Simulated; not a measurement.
AlAs (interface cell)

The calculation's input:

```
crystal:
  lattice:
    - [4.0500341462, 0.0, 0.0]
    - [-2.0250170731, 3.5074324568, 0.0]
    - [0.0, 0.0, 39.6820683961]
  atoms:
    - { symbol: As, position: [0.6666666667, 0.3333333333, 0.0937916667] }
    - { symbol: As, position: [0.3333333333, 0.6666666667, 1.0] }
    - { symbol: Al, position: [0.3333333333, 0.6666666667, 0.0729583333] }
    - { symbol: Al, position: [0.6666666667, 0.3333333333, 0.1562916667] }
    - { symbol: As, position: [0.0, 0.0, 0.177125] }
    - { symbol: Al, position: [0.0, 0.0, 0.239625] }
    - { symbol: As, position: [0.6666666667, 0.3333333333, 0.3437916667] }
    - { symbol: As, position: [0.3333333333, 0.6666666667, 0.2604583333] }
    - { symbol: Al, position: [0.3333333333, 0.6666666667, 0.3229583333] }
    - { symbol: Al, position: [0.6666666667, 0.3333333333, 0.4062916667] }
    - { symbol: As, position: [0.0, 0.0, 0.427125] }
    - { symbol: Al, position: [0.0, 0.0, 0.5] }
    - { symbol: As, position: [0.6666666667, 0.3333333333, 0.9062083333] }
    - { symbol: Al, position: [0.3333333333, 0.6666666667, 0.9270416667] }
    - { symbol: Al, position: [0.6666666667, 0.3333333333, 0.8437083333] }
    - { symbol: As, position: [0.0, 0.0, 0.822875] }
    - { symbol: Al, position: [0.0, 0.0, 0.760375] }
    - { symbol: As, position: [0.6666666667, 0.3333333333, 0.6562083333] }
    - { symbol: As, position: [0.3333333333, 0.6666666667, 0.7395416667] }
    - { symbol: Al, position: [0.3333333333, 0.6666666667, 0.6770416667] }
    - { symbol: Al, position: [0.6666666667, 0.3333333333, 0.5937083333] }
    - { symbol: As, position: [0.0, 0.0, 0.572875] }
basis:
  ecutwfc: 420
kpoints:
  mp_grid: { grid: [12, 12, 1] }
hamiltonian:
  xc: pbe
scf:
  occupations: { method: gaussian, width: 0.05 }
output:
  forces: true
  stress: true
  eigenvalues: true
  populations: true
  write_density: true
  write_potential: true
  elf: true
  volumetric_format: npy
relax:
  adjacent_minimum: "off"
  f_tol: 0.02
  max_steps: 60
  cell: { fix: [a, b, alpha, beta, gamma], stress_tol: 0.1 }
```

Launched as:

```sh
dft run input.yaml --threads 2 --pin off --max-ram 5120MiB --backend cpu --events-out ev --progress --plain --runs-dir out
```

The fields are those of the relaxed geometry.

Computed with DFT PBE, scalar-relativistic, plane waves, PAW.

Core electrons are frozen (PAW), and the valence fields are smoothed inside the atomic spheres.

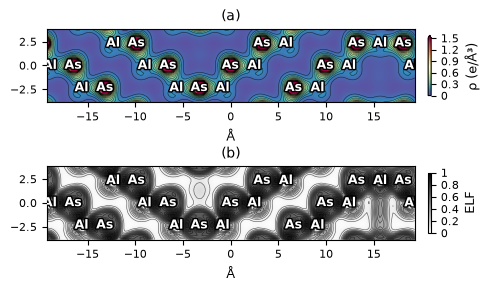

Figure 1. (a) valence pseudo-density; (b) ELF on the (110) plane of the calculation cell.

Question: What does the map show?

Answer:
- Atoms in the plane: As and Al.
- Al–As (2.43 Å): the density is about 0.47 e/Å³ at the midpoint; the ELF peaks at about 0.90 between the atoms.
- Al–As (2.47 Å): ρ at the midpoint is about 0.47 e/Å³; the ELF peaks at about 0.95 between the atoms.
- Between the atoms the lowest density in this plane is 0.02 e/Å³.

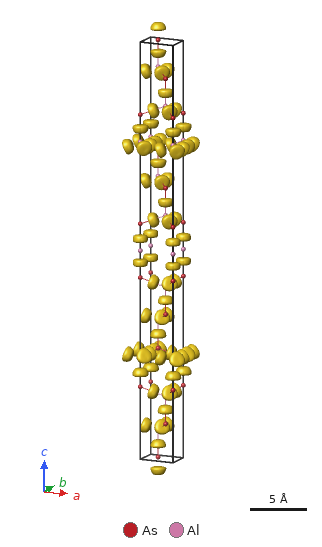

Figure 2. Isosurface of the electron localisation function at 0.75 (yellow), seen slightly off an axis. Core shells and regions of very low density are left out. Sticks mark near contacts.

Question: Identify the bonds, lone pairs and shells in this picture.

Answer: The ELF exceeds this value in 42 regions between bonded Al–As atoms, counted in one cell of 22 atoms. Regions shared between cells count once.

Question: Metal or insulator at this level of theory?

Answer: It has no gap at the Fermi level in this calculation.

Run time: the PBE cell relaxation behind this (22 atoms in its input) took 18 min on 2 threads of Arm Neoverse V1, with a peak memory of 1.6 GiB. The host was shared with other jobs. The program was a development build.
